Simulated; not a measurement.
# Two runs on Al2O3

System: Al2O3 (Pnnm, 10 atoms in the cell).
Method of the first run: Kohn-Sham DFT of a periodic cell, PBEsol with D3(BJ), built-in PAW, no spin polarisation.

The structure derives from a Materials Project entry. Text and figures count atoms from 1; the logs count them from 0 in places.

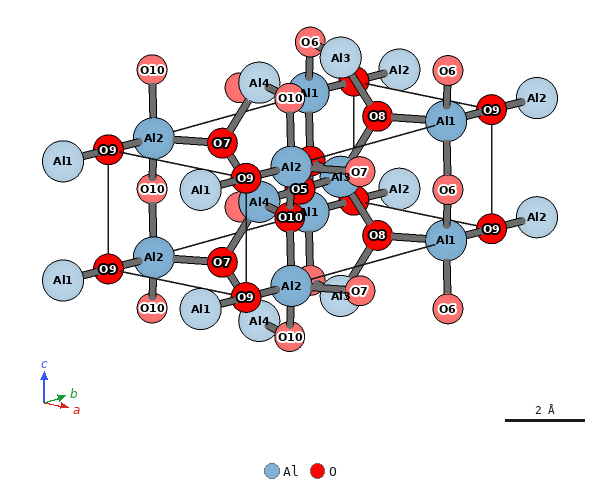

**Figure 1.** The input geometry (ball-and-stick view of the cell of the calculation, seen at an oblique angle; neighbours outside the cell are drawn fainter; atoms are numbered from 1 in the order of the input). An atom can appear more than once, as a periodic image.

**Input, the first run**
```yaml
crystal:
  lattice:
    - [4.613777, 0.0, 0.0]
    - [0.0, 9.563279, 0.0]
    - [0.0, 0.0, 3.119862]
  atoms:
    - { symbol: Al, position: [0.982975, 0.824573, 0.0] }
    - { symbol: Al, position: [0.017025, 0.175427, 0.0] }
    - { symbol: Al, position: [0.482975, 0.675427, 0.5] }
    - { symbol: Al, position: [0.517025, 0.324573, 0.5] }
    - { symbol: O, position: [0.5, 0.5, 0.5] }
    - { symbol: O, position: [0.123635, 0.75305, 0.5] }
    - { symbol: O, position: [0.376365, 0.25305, 0.0] }
    - { symbol: O, position: [0.623635, 0.74695, 0.0] }
    - { symbol: O, position: [0.0, 0.0, 0.0] }
    - { symbol: O, position: [0.876365, 0.24695, 0.5] }
hamiltonian:
  xc: pbesol
  pseudopotentials: { kind: paw }
  dispersion: d3bj
kpoints:
  mp_grid: { grid: [6, 3, 9] }
scf:
  occupations: { method: fermi_dirac, width: 0.05 }
output:
  forces: true
  stress: true
  eigenvalues: true
  write_density: true
  write_potential: true
  elf: true
  volumetric_format: npy
relax:
  f_tol: 0.01
  max_steps: 40
  cell: { stress_tol: 0.05 }
```

Launched with:
```bash
dft run input.yaml --threads 4 --pin off --max-ram 11264MiB --backend cpu --events-out ev --progress --plain --runs-dir out
```

Hardware: 4 threads of Arm Neoverse V1, 24 GiB of memory available, shared host.

**Output, shortened to warnings, some set-up lines, iterations and results (the first run)**
```
Basis set: ecut = 420 eV, 2707 PW (Γ), exchange–correlation on 64×128×48 points (8 copies of the dense FFT grid, shifted against one another)
Symmetry: 8 space group operations
k-points: 40 of 162
Initial density: superposition of atomic densities (neutral atoms: chi_scale 0, normalization atom), corrected by the library's trained network
[...]
SCF iter   1: F=—  HF=-5478.215404 eV  |F-HF|=—  |Δ(HF+E_count)|=         —  Δρ=1.15e-2  dr2=1.51e-1  ethr=1.77e-3  ⟨swp⟩=6.8  Hψ=7020  notcnv=0  defer=6
SCF iter   2: F=—  HF=-5478.171791 eV  |F-HF|=—  |Δ(HF+E_count)|=   4.36e-2  Δρ=2.16e-3  dr2=3.01e-3  ethr=3.14e-4  ⟨swp⟩=2.5  Hψ=2707  notcnv=0  defer=125
SCF iter   3: F=—  HF=-5478.171696 eV  |F-HF|=—  |Δ(HF+E_count)|=   9.46e-5  Δρ=8.48e-4  dr2=9.00e-4  ethr=6.27e-6  ⟨swp⟩=2.1  Hψ=1997  notcnv=0  defer=125
SCF iter   4: F=—  HF=-5478.172467 eV  |F-HF|=—  |Δ(HF+E_count)|=   7.71e-4  Δρ=5.43e-4  dr2=3.69e-4  ethr=1.88e-6  ⟨swp⟩=2.5  Hψ=2198  notcnv=0  defer=125
SCF iter   5: F=—  HF=-5478.172551 eV  |F-HF|=—  |Δ(HF+E_count)|=   8.39e-5  Δρ=9.09e-5  dr2=2.26e-5  ethr=7.69e-7  ⟨swp⟩=2.2  Hψ=1870  notcnv=0  defer=125
[... 130 lines ...]
SCF iter   4: F=—  HF=-5478.416122 eV  |F-HF|=—  |Δ(HF+E_count)|=   8.79e-8  Δρ=7.54e-7  dr2=6.63e-10  ethr=6.49e-11  ⟨swp⟩=2.0  Hψ=2251  notcnv=0
SCF iter   5: F=—  HF=-5478.416122 eV  |F-HF|=—  |Δ(HF+E_count)|=  5.18e-10  Δρ=4.36e-7  dr2=2.41e-10  ethr=1.00e-12  ⟨swp⟩=7.9  Hψ=6707  notcnv=0
SCF iter   6: F=-5478.416122 eV  HF=-5478.416122 eV  |F-HF|=1.64e-11  |Δ(HF+E_count)|=  2.15e-10  Δρ=1.31e-7  dr2=2.42e-11  ethr=1.00e-12  ⟨swp⟩=6.0  Hψ=5791  notcnv=0
SCF 16 converged in 6 iterations: F = -5478.416122 eV  dr2 = 2.42e-11
relax step  16: F+E_penalty+E_count = -5478.41612247 eV  Δ(F+E_penalty+E_count) = +3.948e-3 eV  max|allowed force component| = 1.448e-3 eV/Å  Δτ_max = 0.0000 Å  P = -0.026 …
basis re-selected at this cell: Δ(F+E_penalty+E_count) = +3.948e-3 eV, ΔP = -0.034 GPa vs the last step (what re-selecting the basis moved, of the pressure what is left beyond the Pulay correction that the steps carried, after the strain that the cell walked since its last selection, with what the …
SCF converged after 6 iterations
Free energy (F): -5478.416122 eV
Harris-Foulkes:  -5478.416122 eV  (|F-HF|=1.64e-11)
Internal energy: -5478.416122 eV  (E = F + TS)
E sigma→0 (E₀):  -5478.416122 eV
Fermi energy:    5.251216 eV
--- Per-component energies (eV) ---
  E_band       = -167.871887
  E_kinetic    = 1166.583495
  E_local      = -2879.301246  (includes V_loc(G=0)·N_el)
  E_nonlocal   = 331.068085
  E_hartree    = 1065.990552
  E_xc         = -599.224151
  E_vxc        = -683.148956  (∫ρ·V_xc dr)
  E_paw        = -2738.904745  (= ΣΔE_a)
  E_vpaw       = -235.069445  (= ΣTr[D̂ρ^β])
  E_aug_tail   = 0.015181  (compensation charges beyond the density's cutoff)
  E_ewald      = -1823.656135
  E_disp       = -1.275441  (pairwise vdW)
  E_core_change = 0.288284  (= ΣΔE_core)
  E_smearing   = -0.000000  (= −TS)
  E_closure    = -0.000000  (closes the sum)
  Σ components = -5478.416122   (vs F -5478.416122, Δ=0.00e0)
--- Forces (eV/Å), atoms counted from 1 ---
  atom   1  Al     0.00124359     0.00144810     0.00000000
  atom   2  Al    -0.00124359    -0.00144810     0.00000000
  atom   3  Al     0.00124359    -0.00144810     0.00000000
  atom   4  Al    -0.00124359     0.00144810     0.00000000
  atom   5  O      0.00000000     0.00000000     0.00000000
  atom   6  O     -0.00098363     0.00090167     0.00000000
  atom   7  O      0.00098363     0.00090167     0.00000000
  atom   8  O     -0.00098363    -0.00090167     0.00000000
  atom   9  O      0.00000000     0.00000000     0.00000000
  atom  10  O      0.00098363    -0.00090167     0.00000000
  max |Σ_I F_I| component: 2.17e-19 eV/Å
--- Stress (GPa, compression-positive) ---
       -0.041115       0.000000       0.000000
        0.000000      -0.030917       0.000000
        0.000000       0.000000      -0.006148
  P = ⅓ Tr σ = -0.0261 GPa (-0.261 kbar)
--- Relaxed structure (14 steps of the walk, 13 accepted, 2 SCFs on fresh bases) ---
[...]
```

The input of the second run differs as follows (lines with − go, lines with + come):
```diff
-  dispersion: d3bj
+  dispersion: d4
-  mp_grid: { grid: [6, 3, 9] }
+  mp_grid: { grid: [5, 3, 7] }
```

What does this change do to the results?

The total energies belong to different models, so their difference says nothing on which is more stable or more accurate. The volume per atom goes from 12.88 to 13.06 Å³. The SCF takes 113 iterations over all geometry steps against 108. The irreducible k-points go from 40 to 24.

**Output, shortened to warnings, some set-up lines, iterations and results (the second run)**
```
Basis set: ecut = 420 eV, 2707 PW (Γ), exchange–correlation on 64×128×48 points (8 copies of the dense FFT grid, shifted against one another)
Symmetry: 8 space group operations
k-points: 24 of 105
Initial density: superposition of atomic densities (neutral atoms: chi_scale 0, normalization atom), corrected by the library's trained network
[...]
SCF iter   1: F=—  HF=-5478.015842 eV  |F-HF|=—  |Δ(HF+E_count)|=         —  Δρ=1.15e-2  dr2=1.50e-1  ethr=1.77e-3  ⟨swp⟩=6.8  Hψ=4196  notcnv=0  defer=6
SCF iter   2: F=—  HF=-5477.972214 eV  |F-HF|=—  |Δ(HF+E_count)|=   4.36e-2  Δρ=2.15e-3  dr2=3.00e-3  ethr=3.13e-4  ⟨swp⟩=2.3  Hψ=1602  notcnv=0  defer=76
SCF iter   3: F=—  HF=-5477.972140 eV  |F-HF|=—  |Δ(HF+E_count)|=   7.44e-5  Δρ=8.50e-4  dr2=8.98e-4  ethr=6.25e-6  ⟨swp⟩=2.0  Hψ=1187  notcnv=0  defer=76
SCF iter   4: F=—  HF=-5477.972907 eV  |F-HF|=—  |Δ(HF+E_count)|=   7.67e-4  Δρ=5.40e-4  dr2=3.68e-4  ethr=1.87e-6  ⟨swp⟩=2.3  Hψ=1272  notcnv=0  defer=76
SCF iter   5: F=—  HF=-5477.972995 eV  |F-HF|=—  |Δ(HF+E_count)|=   8.78e-5  Δρ=8.96e-5  dr2=2.24e-5  ethr=7.68e-7  ⟨swp⟩=2.1  Hψ=1119  notcnv=0  defer=76
[... 137 lines ...]
SCF iter   3: F=—  HF=-5478.199952 eV  |F-HF|=—  |Δ(HF+E_count)|=   3.60e-9  Δρ=1.10e-6  dr2=8.25e-10  ethr=5.46e-12  ⟨swp⟩=2.9  Hψ=1293  notcnv=0
SCF iter   4: F=—  HF=-5478.199952 eV  |F-HF|=—  |Δ(HF+E_count)|=   1.84e-9  Δρ=3.54e-7  dr2=1.18e-10  ethr=1.72e-12  ⟨swp⟩=2.0  Hψ=1238  notcnv=0
SCF iter   5: F=-5478.199952 eV  HF=-5478.199952 eV  |F-HF|=3.37e-11  |Δ(HF+E_count)|=  9.28e-11  Δρ=1.72e-7  dr2=2.81e-11  ethr=1.00e-12  ⟨swp⟩=7.6  Hψ=3727  notcnv=0
SCF 17 converged in 5 iterations: F = -5478.199952 eV  dr2 = 2.81e-11
relax step  17: F+E_penalty+E_count = -5478.19995240 eV  Δ(F+E_penalty+E_count) = +1.976e-4 eV  max|allowed force component| = 2.230e-4 eV/Å  Δτ_max = 0.0000 Å  P = -0.002 …
basis re-selected at this cell: Δ(F+E_penalty+E_count) = +1.976e-4 eV, ΔP = -0.001 GPa vs the last step (what re-selecting the basis moved, of the pressure what is left beyond the Pulay correction that the steps carried, after the strain that the cell walked since its last selection, with what the …
SCF converged after 5 iterations
Free energy (F): -5478.199952 eV
Harris-Foulkes:  -5478.199952 eV  (|F-HF|=3.37e-11)
Internal energy: -5478.199952 eV  (E = F + TS)
E sigma→0 (E₀):  -5478.199952 eV
Fermi energy:    5.121814 eV
--- Per-component energies (eV) ---
  E_band       = -173.827345
  E_kinetic    = 1166.275841
  E_local      = -2921.800294  (includes V_loc(G=0)·N_el)
  E_nonlocal   = 330.986631
  E_hartree    = 1084.357251
  E_xc         = -599.111125
  E_vxc        = -683.001161  (∫ρ·V_xc dr)
  E_paw        = -2738.854405  (= ΣΔE_a)
  E_vpaw       = -235.017855  (= ΣTr[D̂ρ^β])
  E_aug_tail   = 0.015160  (compensation charges beyond the density's cutoff)
  E_ewald      = -1799.314210
  E_disp       = -1.043083  (pairwise vdW)
  E_core_change = 0.288284  (= ΣΔE_core)
  E_smearing   = -0.000000  (= −TS)
  E_closure    = 0.000000  (closes the sum)
  Σ components = -5478.199952   (vs F -5478.199952, Δ=0.00e0)
--- Forces (eV/Å), atoms counted from 1 ---
  atom   1  Al     0.00020036     0.00013288     0.00000000
  atom   2  Al    -0.00020036    -0.00013288     0.00000000
  atom   3  Al     0.00020036    -0.00013288     0.00000000
  atom   4  Al    -0.00020036     0.00013288     0.00000000
  atom   5  O      0.00000000     0.00000000     0.00000000
  atom   6  O      0.00022303     0.00008281     0.00000000
  atom   7  O     -0.00022303     0.00008281     0.00000000
  atom   8  O      0.00022303    -0.00008281     0.00000000
  atom   9  O      0.00000000     0.00000000     0.00000000
  atom  10  O     -0.00022303    -0.00008281     0.00000000
  max |Σ_I F_I| component: 8.13e-20 eV/Å
--- Stress (GPa, compression-positive) ---
       -0.004440       0.000000       0.000000
        0.000000      -0.001255       0.000000
        0.000000       0.000000      -0.001501
  P = ⅓ Tr σ = -0.0024 GPa (-0.024 kbar)
--- Relaxed structure (14 steps of the walk, 14 accepted, 3 SCFs on fresh bases) ---
[...]
```

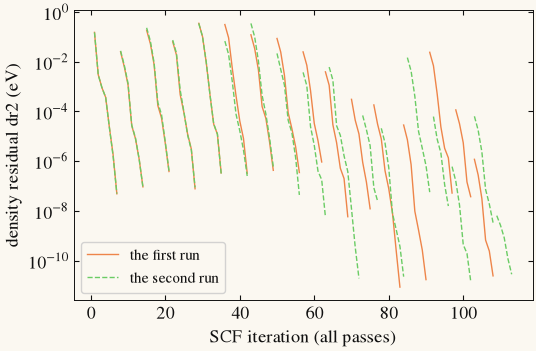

**Figure 2.** Convergence of the two runs: density residual dr2 against the SCF iteration. A break in a curve parts two SCF passes. The first run takes 108 iterations in all, and the second run takes 113.

**The two runs side by side**

| quantity | the first run | the second run |
| --- | --- | --- |
| outcome | converged | converged |
| free energy per atom (eV) | −547.8416 | −547.8200 |
| gap on the mesh (eV) | 3.46 | 3.45 |
| pressure (GPa) | −0.03 | 0.00 |
| volume per atom (Å³) | 12.88 | 13.06 |
| largest force (eV/Å) | 0.002 | 0.000 |
| SCF iterations | 108 | 113 |
| irreducible k-points | 40 | 24 |
